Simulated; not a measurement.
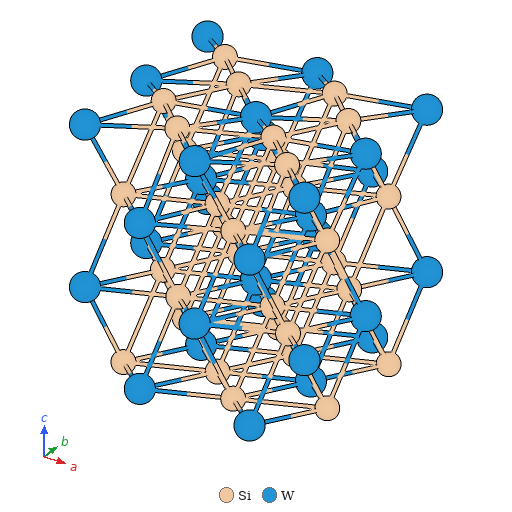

System: Cl on a slab of content Si₂W. The picture shows the clean slab (repeated in the plane, vacuum cut away).

Structure:
```
CELL_PARAMETERS angstrom
4.52900 0.00000 0.00000
-2.26450 3.90790 0.00000
0.00000 0.00000 23.79350
ATOMIC_POSITIONS crystal
Si 0.16550 0.33100 0.35724
Si 0.83450 0.66900 0.35724
W 0.50000 0.00000 0.35724
Si 0.66550 0.33100 0.45241
Si 0.33450 0.66900 0.45241
W 0.00000 0.00000 0.45241
Si 0.16601 0.33203 0.54825
Si 0.83399 0.66797 0.54825
W 0.50000 0.00000 0.54623
Si 0.66143 0.32287 0.64448
Si 0.33857 0.67713 0.64448
W 0.00000 0.00000 0.63744
```

Calculation: adsorption at several starting sites on a slab cut from the named crystal, one adsorbate a surface cell, the lower planes held, the adsorption energy counts from the clean slab and the free, spin-polarised adsorbate, negative where bound, plane waves with PAW datasets, Γ-centred k mesh. Level: PBEsol, no spin polarisation.

- crystal formula: Si2W
- crystal space group number: 139
- Miller index h: 1
- Miller index k: 1
- Miller index l: 0
- top plane: Si2W
- bottom plane: Si2W
- planes: 4
- surface cell: (1, 1)
- slab thickness as cut: 6.79 Å
- vacuum: 17 Å
- surface area: 17.7 Å²
- wave cutoff: 420 eV
- k mesh: 7×7×1
- occupations: Gaussian
- smearing width: 0.1 eV
- boundary: dipole corrected
- adsorbate: Cl

Sites are named by a rule of distances and placed in fractions of the cell vectors a and b; the slab's top layers relax too; key: 1 = top site at (0.34, 0.68); 2 = hollow site at (0.67, 0.00); 3 = bridge site at (0.67, 0.84).

Describe the result: the adsorption energy of each starting site.

The adsorbate slid sideways from no. 1 (by 1.5 Å) and no. 2 (by 1.5 Å). Among these starts the lowest is no. 2, at −3.723 eV; the next, no. 1, is 0.106 eV higher.

| starting site | adsorption energy (eV) | height over highest slab atom (Å) | lateral move (Å) | dipole change (e Å) |
| --- | --- | --- | --- | --- |
| no. 1 | −3.617 | 1.902 | 1.51 | −0.123 |
| no. 2 | −3.723 | 2.344 | 1.51 | −0.150 |
| no. 3 | −3.570 | 1.987 | 0.20 | −0.124 |

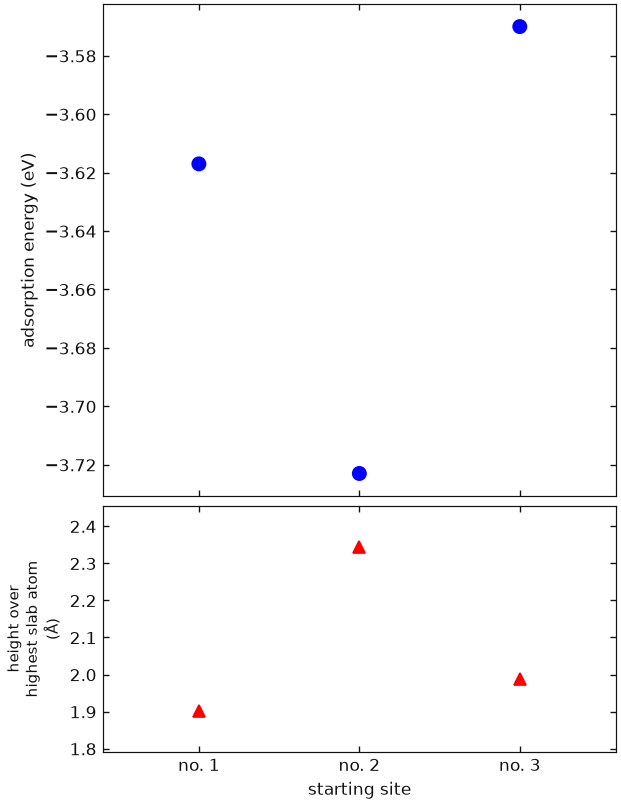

Keep in mind: no spin polarisation, a magnetic state may lie lower; xc potential rough in thin density.

Run times: 4 timed runs behind this (PBEsol relaxation; inputs of 12 to 13 atoms) took 2.4 to 5.7 min of wall time each, on one thread of Intel Xeon 6975P-C (Granite Rapids) or Intel Xeon Platinum 8488C (Sapphire Rapids). Launch command: `dft run input.yaml --threads 1 --pin off --max-ram 2560MiB --backend cpu --events-out ev --progress --plain --runs-dir out`. The hosts were shared, so the times are rough. The program was a development build.
